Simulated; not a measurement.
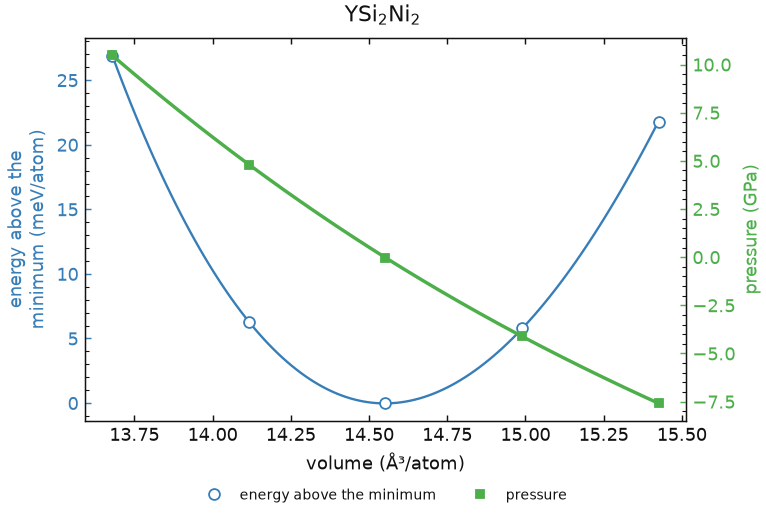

Plotted: energy above the minimum and pressure against volume for YSi₂Ni₂, space group I4/mmm (No. 139).

The given structure:
```yaml
crystal:
  lattice:
    - [-1.96156, 1.96156, 4.72762]
    - [1.96156, -1.96156, 4.72762]
    - [1.96156, 1.96156, -4.72762]
  atoms:
    - { symbol: Y, position: [0.00000, 0.00000, 0.00000] }
    - { symbol: Si, position: [0.37263, 0.37263, 0.00000] }
    - { symbol: Si, position: [0.62737, 0.62737, 0.00000] }
    - { symbol: Ni, position: [0.75000, 0.25000, 0.50000] }
    - { symbol: Ni, position: [0.25000, 0.75000, 0.50000] }
```

Method: third-order Birch-Murnaghan fit to density functional energies at scaled volumes of the given relaxed cell, shape and atoms relaxed at each volume (as far as symmetry leaves them free); energies count from the fitted minimum; plane waves with PAW datasets, Γ-centred k mesh. Level: PBEsol, no spin polarisation.

- wave cutoff: 420 eV
- k mesh: 12×12×12
- occupations: Gaussian
- smearing width: 0.1 eV

Q: Give the fitted equation-of-state parameters.

A: A third-order Birch–Murnaghan fit gives V0 = 14.55 Å³/atom, B0 = 148 GPa and B′ = 4.5.

Q: How does the pressure vary with volume?

A: It falls from 10.48 GPa at volume 13.679 Å³/atom to −7.59 GPa at 15.426 Å³/atom, and changes sign near 14.55 Å³/atom.

Note: no spin polarisation, a magnetic state may lie lower.

The computed values:

| volume (Å³/atom) | energy above the minimum (meV/atom) | pressure (GPa) |
| --- | --- | --- |
| 13.679 | 26.9 | 10.48 |
| 14.116 | 6.3 | 4.81 |
| 14.552 | 0.0 | −0.02 |
| 14.989 | 5.8 | −4.11 |
| 15.426 | 21.8 | −7.59 |

Wall time of the runs with 5 atoms in the input, where recorded: PBEsol fixed-volume relaxation (4 runs), 74 s to 2 min each; PBEsol cell relaxation, 2.9 min. They ran on one thread of AMD EPYC 7R43 (Zen 3). Launch command: `dft run input.yaml --threads 1 --pin off --max-ram 2560MiB --backend cpu --events-out ev --progress --plain --runs-dir out`. The times give a sense of scale, and aren't a controlled comparison. The hosts were shared, and the program was a development build.
